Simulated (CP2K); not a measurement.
# V: 6 runs along one coordinate

System: V (P6₃/mmc, 2 atoms in the cell).
Method: Kohn-Sham DFT of a periodic cell, PBEsol, GTH-PBE with UZH-TZVP basis, spin-polarised (CP2K 2026.2).

The 6 runs differ only in the geometry, by an even scaling of the cell at fixed fractional positions. The structure derives from a Materials Project entry.

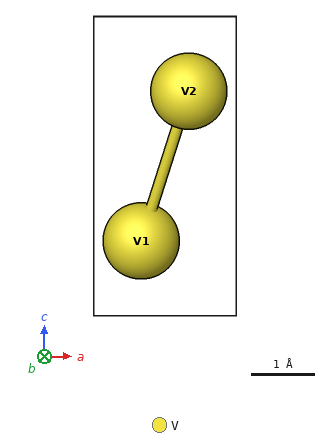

Figure 1. The structure of run 4 (ball-and-stick view of the cell of the calculation, along the b axis; atoms are numbered from 1 in the order of the input).

**Input of run 4**
```
&GLOBAL
  PROJECT v_eos
  RUN_TYPE ENERGY_FORCE
  PRINT_LEVEL LOW
&END GLOBAL
&FORCE_EVAL
  METHOD QS
  STRESS_TENSOR ANALYTICAL
  &DFT
    BASIS_SET_FILE_NAME BASIS_MOLOPT_UZH
    POTENTIAL_FILE_NAME POTENTIAL_UZH
    UKS T
    MULTIPLICITY 5
    WFN_RESTART_FILE_NAME previous-RESTART.kp
    &MGRID
      CUTOFF 450
      REL_CUTOFF 60
      NGRIDS 4
    &END MGRID
    &QS
      METHOD GPW
      EPS_DEFAULT 1.0E-10
    &END QS
    &KPOINTS
      SCHEME MONKHORST-PACK 12 12 6
      GAMMA_CENTERED T
      SYMMETRY T
      SYMMETRY_BACKEND SPGLIB
    &END KPOINTS
    &SCF
      SCF_GUESS RESTART
      EPS_SCF 1.0E-6
      MAX_SCF 150
      ADDED_MOS 16 20
      CHOLESKY OFF
      EPS_EIGVAL 1.0E-7
      &DIAGONALIZATION ON
        ALGORITHM STANDARD
      &END DIAGONALIZATION
      &MIXING ON
        METHOD PULAY_MIXING
        ALPHA 0.4
        BETA 1.5
        NBUFFER 6
      &END MIXING
      &SMEAR ON
        METHOD FERMI_DIRAC
        ELECTRONIC_TEMPERATURE [K] 580.226
      &END SMEAR
    &END SCF
    &XC
      &XC_FUNCTIONAL
        &PBE
          PARAMETRIZATION PBESOL
        &END PBE
      &END XC_FUNCTIONAL
    &END XC
    &PRINT
      &KPOINTS ON
      &END KPOINTS
      &MULLIKEN ON
      &END MULLIKEN
      &MO ON
        ENERGIES T
        OCCUPATION_NUMBERS T
        &EACH
          QS_SCF 0
        &END EACH
        ADD_LAST NUMERIC
      &END MO
    &END PRINT
  &END DFT
  &SUBSYS
    &CELL
      ABC 2.6215415862 2.6215415860 4.7546172825
      ALPHA_BETA_GAMMA 90.0000000000 90.0000000000 119.9999999995
      PERIODIC XYZ
    &END CELL
    &COORD
      SCALED
      V   0.3333333333 0.6666666667 0.2500000000
      V   0.6666666667 0.3333333333 0.7500000000
    &END COORD
    &KIND V
      BASIS_SET TZVP-MOLOPT-PBE-GTH-q13
      POTENTIAL GTH-PBE-q13
      MAGNETIZATION 2.0
    &END KIND
    &PRINT
      &ATOMIC_COORDINATES ON
      &END ATOMIC_COORDINATES
      &CELL ON
      &END CELL
    &END PRINT
  &END SUBSYS
  &PRINT
    &FORCES ON
    &END FORCES
    &STRESS_TENSOR ON
    &END STRESS_TENSOR
  &END PRINT
&END FORCE_EVAL
```

Command:
```bash
OMP_NUM_THREADS=1 cp2k.psmp -i v_eos.inp -o v_eos.out
```

Lattice vectors (Å) and fractional positions of run 4:
```
   2.621542    0.000000    0.000000
  -1.310771    2.270322    0.000000
   0.000000    0.000000    4.754617
V   0.333333  0.666667  0.250000
V   0.666667  0.333333  0.750000
```

Run 5 has the same physical settings and fractional positions; its lattice vectors (Å) are:
```
   2.638565    0.000000    0.000000
  -1.319283    2.285064    0.000000
   0.000000    0.000000    4.785492
```

**Results, with one run withheld**

```tsv
run	volume per atom (Å³)	free energy per atom, from the lowest run given (meV)	pressure (GPa)
1	13.039	5.52	5.33
2	13.317	0.00	1.12
3	13.594	1.43	−2.70
4	14.149	22.04	−9.24
5	14.427	?	?
6	14.704	63.59	−14.57
```

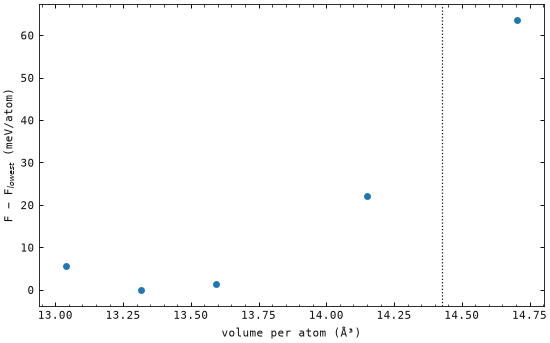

Figure 2. Free energy per atom of the runs given; the dotted line marks run 5.

What should run 5 give?

A cubic polynomial in V^(−2/3) (the Birch–Murnaghan form), fitted to the 5 runs given, misses them by at most 0.06 meV per atom. With x = V^(−2/3) − 0.17432 Å⁻², it reads F = 4.579 − 3270.9 x + 5.5985e+05 x² − 1.1968e+06 x³ (meV per atom). At run 5 it gives 40.48 meV per atom, and the run itself gives 40.51. The slope of the fit gives a pressure −dF/dV of −12.03 GPa there, and the run prints −12.04 GPa. The fit has its minimum at 13.398 Å³ per atom, where V d²F/dV² gives 183 GPa. Cell shape and fractional positions are held, so this is the stiffness under even scaling; the relaxed bulk modulus wasn't computed.

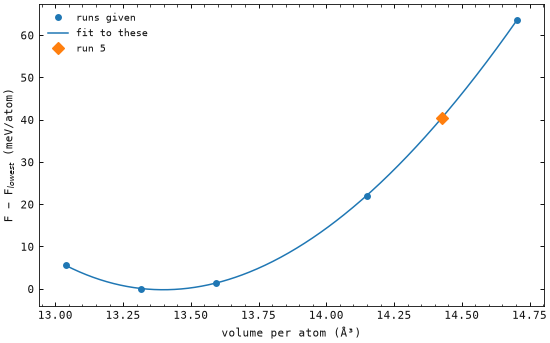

Figure 3. The fit and the withheld run.

**Some lines of the output (run 5)**
```
[...]
 CELL| Volume [angstrom^3]:                                            28.853126
 CELL_REF| Volume [angstrom^3]:                                        28.853126
                        Smear method:                                FERMI_DIRAC
  Step     Update method      Time    Convergence         Total energy    Change
  Fermi energy:                                                 0.45578806200054
  Total energy:                                              -142.36844438736725
  Total energy (extrapolated to T->0):                       -142.36794243626522
 MO| E(Fermi):            0.455788 a.u.         12.402624 eV
 MO| Band gap:            0.056883 a.u.          1.547864 eV
```

Cost: 6 timed runs behind this (PBEsol single point; inputs of 2 atoms) took 2.4 to 3 min of wall time each (median 2.8 min), on one thread of Arm Neoverse V2. The hosts were shared with other jobs, which can slow a run.
